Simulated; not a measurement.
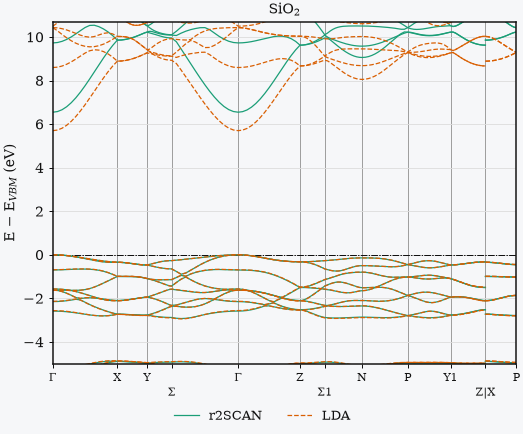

Band structures of SiO₂, space group I-42d (No. 122), 6 atoms in the primitive cell (a = 4.955 Å, c = 7.311 Å (tetragonal axes)), by two methods on the same cell. Each is counted from its own valence-band top.

**What changes from one method to the other?**

r2SCAN gives a gap of 6.55 eV along the path and LDA gives a gap of 5.70 eV along the path. Over the top 3 filled bands the two differ by under 0.01 eV on average.

Settings. r2SCAN: built-in PAW, no spin polarisation, no spin-orbit coupling, 8×8×8 k mesh, 500 eV cutoff, Fermi-Dirac smearing of 0.05 eV. LDA: built-in PAW, no spin polarisation, no spin-orbit coupling, 8×8×8 k mesh, 420 eV cutoff, Fermi-Dirac smearing of 0.05 eV.

In reduced coordinates of the cell that was run, X is (0, 0, 0.5), Y is (−0.23, 0.23, 0.5), Σ is (−0.365, 0.365, 0.365), Z is (0.5, 0.5, −0.5), Σ1 is (0.365, 0.635, −0.365), N is (0, 0.5, 0), P is (0.25, 0.25, 0.25) and Y1 is (0.5, 0.5, −0.23). The PAW data sets were made with another functional. LDA, GGA and most meta-GGA functionals understate gaps. The usual form of SiO2 is α-quartz.

Wall times with 6 atoms in the input: LDA band structure, 28 s; r2SCAN band structure, 38 s. They ran on 2 threads of Arm Neoverse V1. This isn't a like-for-like benchmark. The hosts were shared, so the times are rough. The program was a development build.
